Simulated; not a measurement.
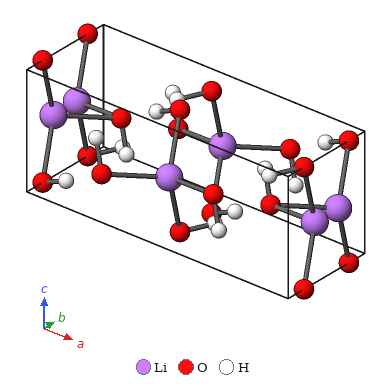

The image is a ball-and-stick drawing of a crystal, viewed slightly off an axis. Lines trace the edges of the conventional unit cell. Cell: a = 7.40 Å, b = 8.29 Å, c = 3.19 Å, α = 90.00°, β = 110.11°, γ = 90.00°.

The structure is a measured structure from the Crystallography Open Database, scaled to 99.4 % of the listed volume; no relaxation was done. It went into a calculation with the program.

**What can be read from this drawing?**

It has the composition LiH$_{3}$O$_{2}$. The structure has C2/m (No. 12) symmetry and a base-centred monoclinic lattice. The cell comprises 4 formula units: 4 Li, 12 H, 8 O. Li is surrounded by four O in a distorted tetrahedral arrangement at about 2.0 Å. H is linked to one O at about 0.9 to 1.0 Å. O takes two kinds of site: 4i with two Li and one H in a trigonal pyramidal arrangement (about 2.0 Å to Li, 0.9 Å to H); 4g with two Li and two H in a distorted tetrahedral arrangement (about 2.0 Å to Li, 1.0 Å to H). The bonds build LiH3O2 chains along [001].

Calculation details: DFT, PAW plane waves, r2SCAN; a basis cut at 500 eV, k-points about 0.29 Å⁻¹ apart, Fermi-Dirac smearing of 0.1 eV, no spin polarisation.

**Is it conducting or gapped at this level?**

An insulator at this level, with a gap of 5.42 eV on the k-mesh.

**What does a Bader analysis give?**

Li +0.90 e; H +0.56 to +0.63 e; O -1.36 e.

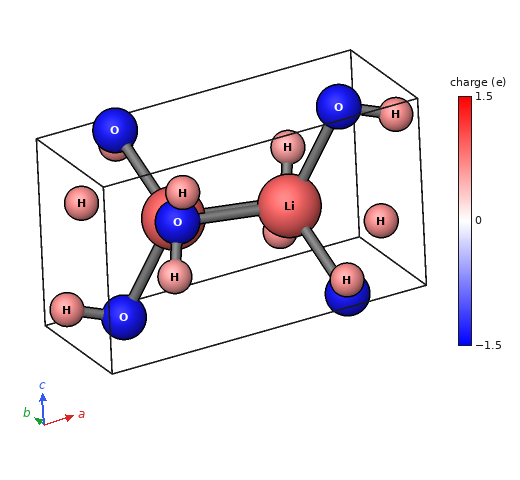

The atoms coloured by those charges. The run's cell of 12 atoms is drawn, so axes and origin can differ from the first picture.

**Does this geometry sit at a stationary point of the energy?**

No. The largest force is 0.88 eV/Å, on H and O. The pressure is 0.3 GPa. The stress isn't hydrostatic: its largest component is 1.5 GPa in size.

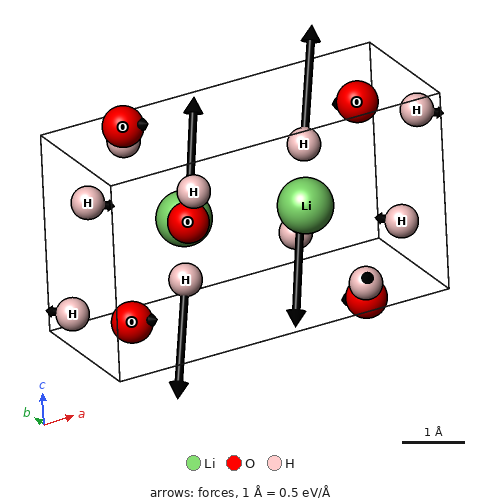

The forces as arrows. The run's cell of 12 atoms is drawn, so axes and origin can differ from the first picture.

The run behind this (12 atoms in its input) needed 2.5 min of wall time on one thread (processor not recorded). The program was a development build.
